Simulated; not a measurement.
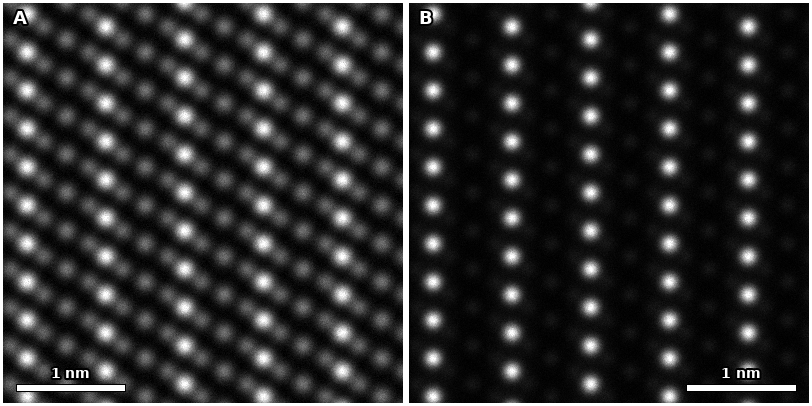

Two simulated images of the same area of KBiS2 (R-3m, No. 166) along [100], with a probe of 1.21 Å. One is incoherent Z contrast (Z^1.8 per atom), the other the projected potential of neutral atoms blurred by the probe (iDPC-like, thin sample). Brightness is counted from the darkest point of the image. Shot noise was added. Atomic positions: a calculation's input that goes back to an entry of the Crystallography Open Database (an earlier step may have relaxed or displaced it).

Q: Which panel is which, and how can one tell?

B is the Z-contrast image and A the potential image. The columns of 1 K per repeat reach about 7 % of the brightest peak (1 Bi) in B but about 42 % in A, mainly since the potential grows much more slowly with atomic number. The S and K columns show clearly in A alone.

Cost: the PBE single point behind this (4 atoms in its input) took 4 s of wall time on 2 threads (processor not recorded). The program was a development build.
